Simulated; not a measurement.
A series of calculations on TiZn

**1. Relaxation**

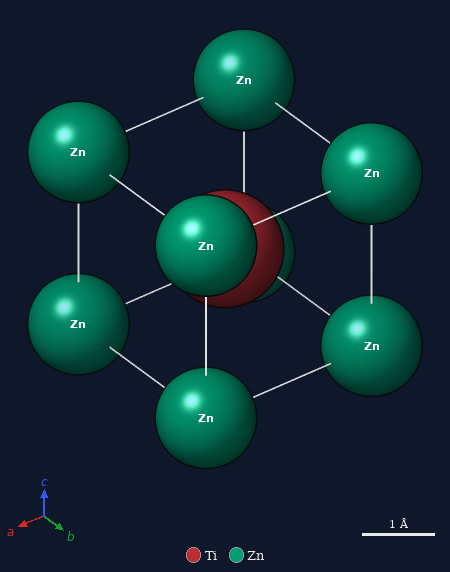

This is the input geometry for a relaxation of crystalline TiZn (set up in Pm-3m). Style: spheres-only. Shown: the cell of the calculation, from a free direction.

Case: relaxed at 50 GPa.

Level of theory: DFT PBE, scalar-relativistic, plane waves, PAW.

Input file:
```yaml
crystal:
  lattice:
    - [2.9073401521, 0.0, 0.0]
    - [0.0, 2.9073401521, 0.0]
    - [0.0, 0.0, 2.9073401521]
  atoms:
    - { symbol: Ti, position: [0.5, 0.5, 0.5] }
    - { symbol: Zn, position: [0.0, 0.0, 0.0] }
basis:
  ecutwfc: 420
kpoints:
  mp_grid: { grid: [14, 14, 14] }
hamiltonian:
  xc: pbe
scf:
  occupations: { method: gaussian, width: 0.1 }
output:
  forces: true
  stress: true
  eigenvalues: true
relax:
  adjacent_minimum: "off"
  f_tol: 0.008
  max_steps: 50
  cell: { stress_tol: 0.08, p_target: 50.0 }
```

Q: Where does the relaxation end?

A: After 2 accepted moves (3 points after the start) the energy has risen by 61.9 meV per atom. With the target pressure of 50 GPa, the enthalpy E + pV changes by −3.4 meV per atom. All forces vanish by symmetry, so only the cell relaxes. The pressure goes from 44.91 to 49.98 GPa. At 1 point the geometry stayed and the basis and grid were re-selected for the new cell (energy shift of 0.1 meV per atom at most each time). No atom moves by more than 0.005 Å relative to the cell. The drawn cell changes as follows: a = b = c 2.907 → 2.891 Å (−0.6 %); the volume changes by −1.7 %. Among the contacts that change: Ti1–Ti1 2.907 → 2.891 Å, Ti1–Zn2 2.518 → 2.503 Å. The space group stays Pm-3m (No. 221).

**2. Relaxation**

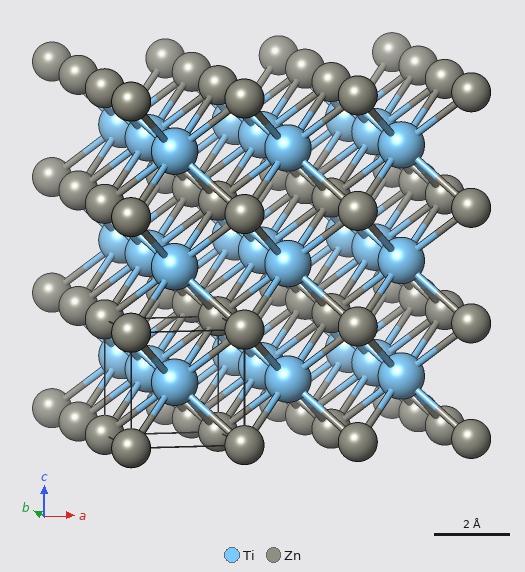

Starting structure of a crystal of TiZn (set up in Pm-3m). The picture is a ball-and-stick view of the cell of the calculation, repeated 3 × 3 × 3 with one cell outlined, seen slightly off an axis.

Computed with DFT PBE, scalar-relativistic, plane waves, PAW.

Input file:
```yaml
crystal:
  lattice:
    - [3.12374757, 0.0, 0.0]
    - [0.0, 3.12374757, 0.0]
    - [0.0, 0.0, 3.12374757]
  atoms:
    - { symbol: Ti, position: [0.5, 0.5, 0.5] }
    - { symbol: Zn, position: [0.0, 0.0, 0.0] }
basis:
  ecutwfc: 420
kpoints:
  mp_grid: { grid: [14, 14, 14] }
hamiltonian:
  xc: pbe
scf:
  occupations: { method: gaussian, width: 0.1 }
output:
  forces: true
  stress: true
  eigenvalues: true
relax:
  adjacent_minimum: "off"
  f_tol: 0.005
  max_steps: 80
  cell: { stress_tol: 0.05 }
```

Question: Where does the relaxation end?

Answer: No atom moves by more than 0.005 Å relative to the cell. Cell: a = b = c 3.124 → 3.145 Å (+0.7 %). Volume +2.1 %. Some distances before and after: Ti1–Ti1 3.124 → 3.145 Å, Ti1–Zn2 2.705 → 2.724 Å. The space group stays Pm-3m (No. 221). After 2 accepted moves (3 points after the start) the energy has fallen by 2.4 meV per atom. All forces vanish by symmetry, so only the cell relaxes. Pressure: 2.45 GPa at the start and −0.02 GPa at the end. At 1 point the geometry stayed and the basis and grid were re-selected for the new cell (energy shift of 0.1 meV per atom at most each time). The run took of the order of 11 core-seconds on a shared host.

**3. A change**

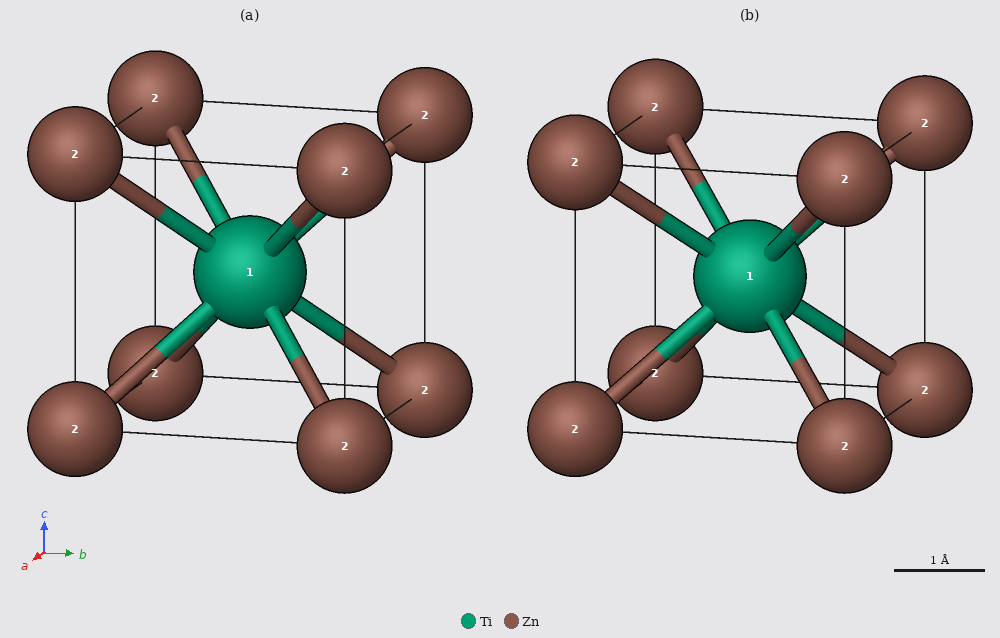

Left: solid TiZn (set up in Pm-3m). Right: the same structure after one change, at the same scale. Style: ball-and-stick. Shown: the cell of the calculation, slightly off an axis.

These are results of DFT PBE, scalar-relativistic, plane waves, PAW, not measurements. Settings: plane-wave cutoff 420 eV; k-point mesh 14 × 14 × 14; occupations gaussian; smearing width 0.1 eV; no spin polarisation.

Question: What was changed?

Answer: Strain along c alone, −3.0 %, is applied. Symmetry leaves the atoms no freedom, so this is a single point.

Question: And its effect?

Answer: The energy rises by 6.4 meV per atom. The pressure goes from 0.0 to 3.7 GPa. The principal stresses (compression positive) are 4.6 GPa along c and 3.3 GPa across it. All forces vanish by symmetry. Among the bonded contacts that change: Ti–Ti 3.145 → 3.051 to 3.145 Å, Ti–Zn 2.724 → 2.697 Å. The space group (tolerance 0.01 Å) goes from Pm-3m (No. 221) to P4/mmm (No. 123).

**4. Series**

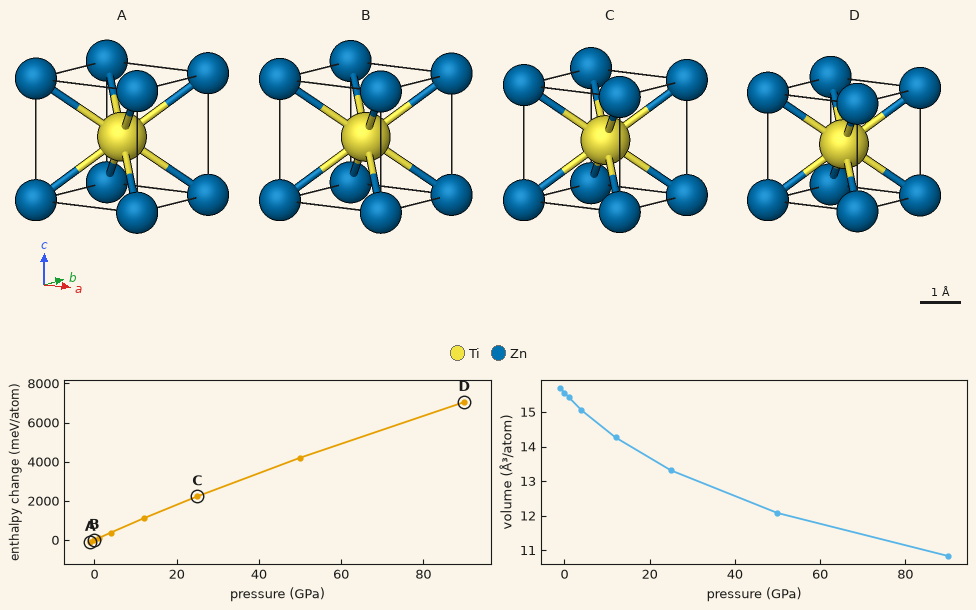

Members of a series of calculations on solid TiZn (set up in Pm-3m), marked on the first curve. A ball-and-stick model of the cell of the calculation, seen from a free direction.

These are results of DFT PBE, scalar-relativistic, plane waves, PAW, not measurements. Settings: plane-wave cutoff 420 eV; k-point mesh 14 × 14 × 14; occupations gaussian; smearing width 0.1 eV; no spin polarisation.

Describe the series.

Answer. The structure is relaxed at several pressures. A (pressure −1.0 GPa): enthalpy change −97.5 meV/atom, volume 15.69 Å³ per atom. B (pressure 0.0 GPa): enthalpy change 0.0 meV/atom, volume 15.56 Å³ per atom. C (pressure 25.0 GPa): enthalpy change 2229 meV/atom, volume 13.31 Å³ per atom. D (pressure 90.0 GPa): enthalpy change 7050 meV/atom, volume 10.84 Å³ per atom. The rest compares A with D. Cell: a = b = c 3.154 → 2.788 Å (−11.6 %). Volume −30.9 %. Some distances before and after: Ti–Zn 2.732 → 2.415 Å.
